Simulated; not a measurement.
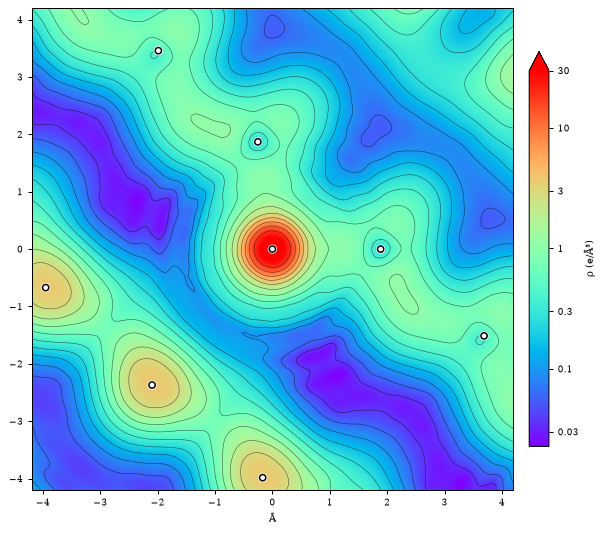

A point defect in BN, in a 48-site supercell (relaxed): valence pseudo-density, on a plane through the defect site (centre) and two of its neighbours; periodic copies of the defect may show near the edges. Circles mark nuclei.

Host space group P1; k mesh 2×2×2, Gaussian smearing of 0.05 eV; spin-polarised. The host cell comes from a database of computed structures, not from a measurement. Periodic copies of the defect are only 7.4 Å apart, so its states may overlap. The defect started at one place with small seeded moments; other sites and spin states weren't tried.

The calculation used DFT PBE, scalar-relativistic, plane waves, PAW.

> Which defect is it: a boron vacancy, Se on a nitrogen site or interstitial Li?

Se on a nitrogen site: the site holds an atom whose density differs from that of its host twins. Counted by group (filled d shells left out), the cell holds 1 valence electron more than the perfect one, and no moment. The electron count is odd, yet no moment remains: both spins share partly filled bands (by smearing, or filled at some k-points only), which isn't shown to be the ground state.

Run times: 3.2 min (neutral defect) and 5.7 s (perfect supercell), on 4 threads of Arm Neoverse V1, on a shared host.
